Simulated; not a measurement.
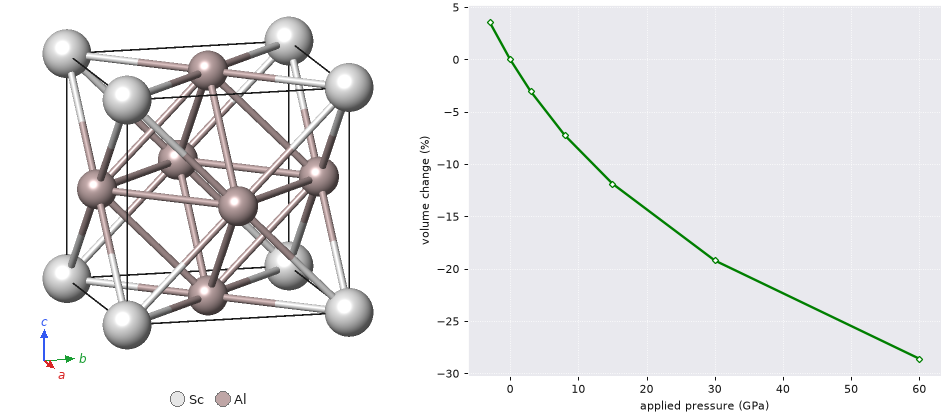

Calculation: volume, enthalpy and cell of a crystal along a series of hydrostatic pressures at zero temperature, keeping its symmetry; changes are against the given cell; the k mesh follows the cell and the gap; plane waves with PAW datasets, Γ-centred k mesh. Level: PBEsol, no spin polarisation.

```json
{"setting": "wave cutoff", "value": "420 eV"}
{"setting": "occupations", "value": "Gaussian"}
{"setting": "k mesh at zero pressure", "value": "10×10×10"}
{"setting": "smearing width at zero pressure", "value": "0.1 eV"}
```

Cell as given: a = 4.071 Å, b = 4.071 Å, c = 4.071 Å, α = 90.00°, β = 90.00°, γ = 90.00°; 4 atoms.

Caption: Volume change against applied pressure for ScAl₃, space group Pm-3m (No. 221). The conventional cell is drawn beside the plot.

The volume change falls from 3.56 % at applied pressure −3 GPa to −28.60 % at 60 GPa. The solid is metallic at every point.

Time and hardware: 7 timed runs behind this (inputs of 4 atoms) needed 11 to 43 s of wall time each (median 28 s), on one thread of Intel Xeon Platinum 8488C (Sapphire Rapids) or Intel Xeon at 2.5 GHz (Skylake/Cascade Lake). For example: PBEsol cell relaxation, 11 s. The hosts were shared, and the program was a development build.
